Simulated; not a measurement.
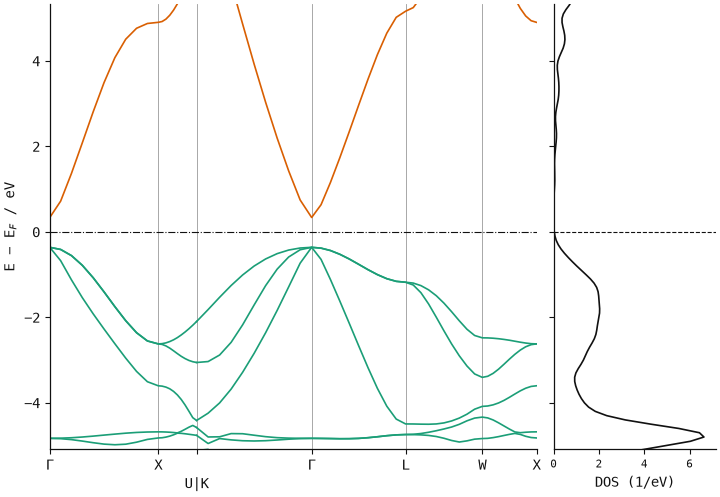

Band structure and density of states. Energies are counted from the Fermi level. The DOS curve is built from the levels of the k mesh with Gaussians 0.55 eV wide, which also blur the band edges; ripples of that width can come from the mesh.

Q: Which Bravais lattice do the labels of the path belong to?

A: A face-centred cubic lattice: the path Γ–X–U|K–Γ–L–W–X runs through the special points of its Brillouin zone.

System: zincblende ZnO, space group F-43m, 2 atoms in the primitive cell, relaxed with r2SCAN.

```xyz
2
Lattice="0.0000 2.2764 2.2764 2.2764 0.0000 2.2764 2.2764 2.2764 0.0000" Properties=species:S:1:pos:R:3 pbc="T T T"
Zn    0.0000    0.0000    0.0000
O     1.1382    1.1382    1.1382
```

Method: PBE, built-in PAW set, no spin polarisation, no spin-orbit coupling, 10×10×10 k mesh, 420 eV cutoff, Fermi-Dirac smearing of 0.02 eV.

Q: What does the band structure say about the gap?

A: A semiconductor. The gap along this path is 0.70 eV and direct: both edges lie at Γ.

Q: How many bands meet at the valence-band top?

A: Three bands meet at the valence-band top at Γ: it is triply degenerate (spin aside).

Q: What are the direct gaps at L, X and Γ?

A: The direct gaps are 6.34 eV at L, 7.53 eV at X and 0.70 eV at Γ.

LDA, GGA and most meta-GGA functionals understate gaps. The cell is at 6 GPa in this functional. The usual form of ZnO is wurtzite.

Timing: the PBE band structure behind this (2 atoms in its input) took 1.5 s of wall time on 2 threads of Arm Neoverse V1. Launch command: `dft run input.yaml --threads 2 --pin off --max-ram 2211MiB --backend cpu --events-out ev --progress --plain --runs-dir out`. The host was shared with other jobs. The program was a development build.
